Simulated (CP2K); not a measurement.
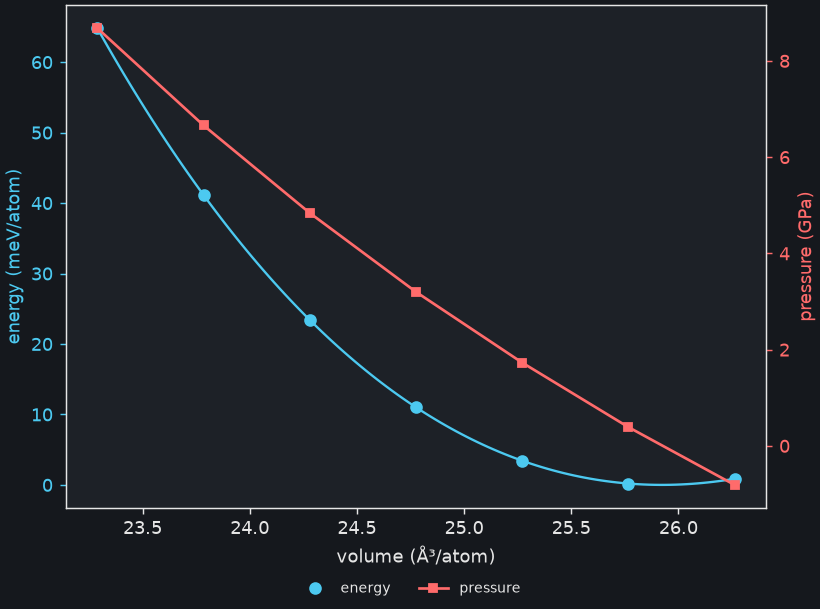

Plotted: energy and pressure against volume for ScTe, space group P6_3/mmc (No. 194).

Starting cell:
```
Te Sc
1.0
     4.12200    0.00000    0.00000
    -2.06100    3.56976    0.00000
     0.00000    0.00000    6.73500
Te Sc
2 2
Direct
  0.66667 0.33333 0.75000
  0.33333 0.66667 0.25000
  0.00000 0.00000 0.50000
  0.00000 0.00000 0.00000
```

Computed with CP2K 2026.2: DFT in Gaussian orbitals with a plane-wave density, no spin polarisation; energies at scaled volumes of the given cell, shape and fractions fixed, counted from the fit's minimum, third-order Birch-Murnaghan fit. Level: PBE.

```json
{"setting": "k mesh", "value": "8×8×4"}
{"setting": "occupations", "value": "Fermi–Dirac"}
{"setting": "smearing width", "value": "0.05 eV"}
{"setting": "potentials", "value": "GTH PBE with UZH TZVP basis"}
{"setting": "density cutoff", "value": "6123 eV"}
{"setting": "program settings", "value": "ngrids 5, basis sets Te TZVP-MOLOPT-PBE-GTH-q6, basis sets Sc TZVP-MOLOPT-PBE-GTH-q11, cutoff ry 450 Ry, rel cutoff ry 60 Ry"}
```

**How stiff is the solid, and where is its volume at rest?**

A third-order Birch–Murnaghan fit gives V0 = 25.92 Å³/atom, B0 = 64.1 GPa and B′ = 4.3.

**How does the pressure vary with volume?**

It falls from 8.68 GPa at volume 23.29 Å³/atom to −0.81 GPa at 26.26 Å³/atom, and changes sign near 25.93 Å³/atom.

Caveats: shape and atomic fractions are frozen while scaling, which makes layered, chain and framework solids too stiff.

Run time: the PBE equation of state behind this (4 atoms in its input) took 6.7 min on one thread of Intel Xeon 6975P-C (Granite Rapids). The host was shared with other jobs.
